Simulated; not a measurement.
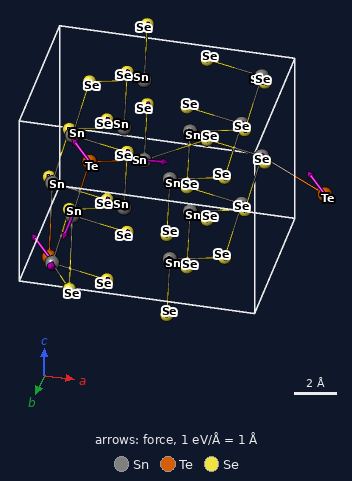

Starting geometry of a defect cell of composition Sn16TeSe15 with the computed forces as purple arrows. A ball-and-stick model of the cell of the calculation, seen from a free direction.

All numbers below come from DFT, PBE, plane-wave PAW, default files, scalar-relativistic. (plane-wave cutoff 420 eV; k-point mesh 2 × 3 × 2; occupations fermi dirac; smearing width 0.01 eV; no spin polarisation; atoms relaxed in a fixed cell; force threshold 0.03 eV/Å; at most 40 steps)

### Is this structure relaxed? If not, where do the atoms go?

It isn't relaxed: the largest force vector, on the Te atom, is 1.55 eV/Å. The final displacements follow the starting forces only in part (cosine between the two patterns 0.79). A Sn atom moves most: 0.15 Å along [1 0 1]. By element the largest moves are Sn 0.15 Å, Te 0.14 Å, Se 0.10 Å. The cell doesn't change. Among the contacts that change: Se–Sn 3.565 → 3.339 Å, Sn–Te 2.767 → 2.981 Å, Se–Sn 3.566 → 3.366 Å, Sn–Te 3.565 → 3.462 Å. Bond angles that change, for instance: Sn–Se–Sn 96.4° → 90.2°, Te–Sn–Se 96.4° → 91.7°, Sn–Se–Sn 104.5° → 101.0°. Over 4 accepted moves (5 points after the start) the energy falls by 0.420 eV per cell of the calculation. Largest force component: 1.3 eV/Å at the start, 0.0069 eV/Å at the end. The line search rejected the trial step at point 2 of the run, counted from 0.

Limits of the set-up: the periodic images lie only 8.3 Å apart, so the values are limited by the cell's size.

Run time: the run behind this (32 atoms in its input) took 7 min on 4 threads of Intel Xeon Platinum 8259CL (Skylake/Cascade Lake). The command was `dft run input.yaml --threads 4 --pin off --max-ram 8192MiB --backend cpu --events-out ev --progress --plain --runs-dir out`. The host was shared with other jobs. The program was a development build.
